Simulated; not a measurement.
Structure data:

```yaml
crystal:
  lattice:
    - [2.45625, 0.00000, 0.00000]
    - [-1.22812, 2.12717, 0.00000]
    - [0.00000, 0.00000, 29.49188]
  atoms:
    - { symbol: C, position: [0.66667, 0.33333, 0.13279] }
    - { symbol: C, position: [0.66667, 0.33333, 0.63279] }
    - { symbol: C, position: [0.66667, 0.33333, 0.86721] }
    - { symbol: C, position: [0.66667, 0.33333, 0.36721] }
    - { symbol: C, position: [0.00000, 0.00000, 0.75026] }
    - { symbol: C, position: [0.33333, 0.66667, 0.36721] }
    - { symbol: C, position: [0.00000, 0.00000, 0.25026] }
    - { symbol: C, position: [0.66667, 0.33333, 0.75026] }
    - { symbol: C, position: [0.33333, 0.66667, 0.86721] }
    - { symbol: C, position: [0.33333, 0.66667, 0.25026] }
    - { symbol: C, position: [0.33333, 0.66667, 0.63279] }
    - { symbol: C, position: [0.33333, 0.66667, 0.13279] }
```

What would you see if this were drawn?

Answer. The element is carbon. The cell holds twelve atoms. Each C has three C in a trigonal planar arrangement at 1.42 Å. The contacts within bonding distance build C layers parallel to (001).

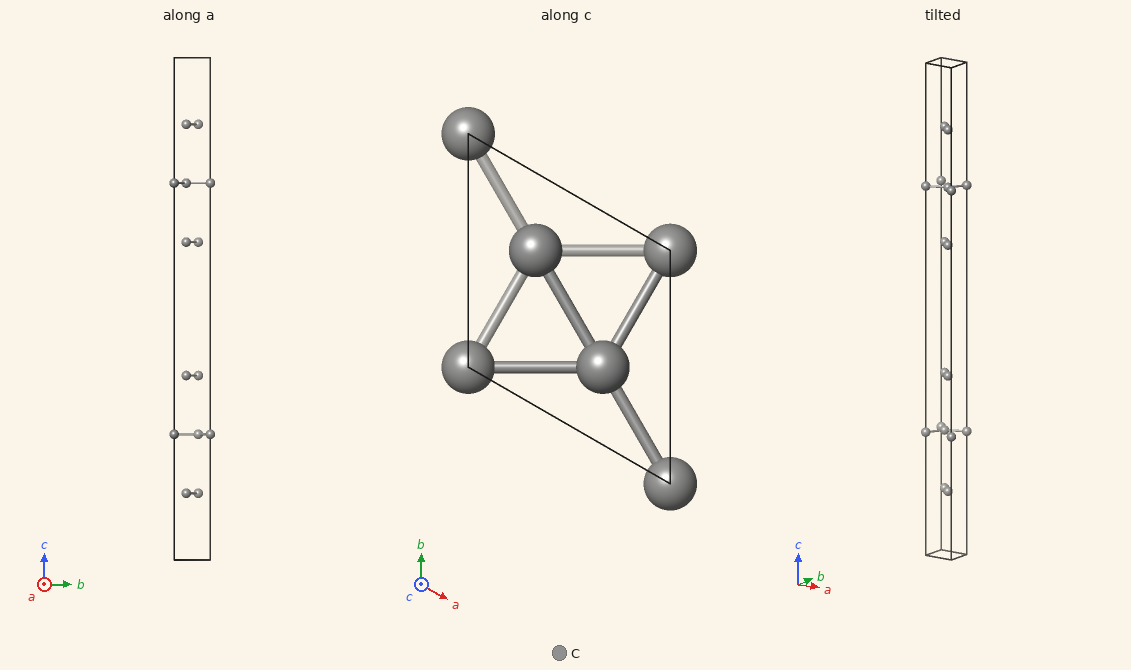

Ball-and-stick drawing of the structure, looking along the a axis, along the c axis and slightly off an axis. One simulation cell is framed, with atoms on its boundary repeated. Colours: carbon grey.

The structure was taken from a structure listed in the Materials Project. Earlier steps of the study may have refined or changed the cell and positions. It went into a calculation with the program.

Timing: the PBE single point behind this (12 atoms in its input) took 4.9 s of wall time on one thread (processor not recorded). The program was a development build.
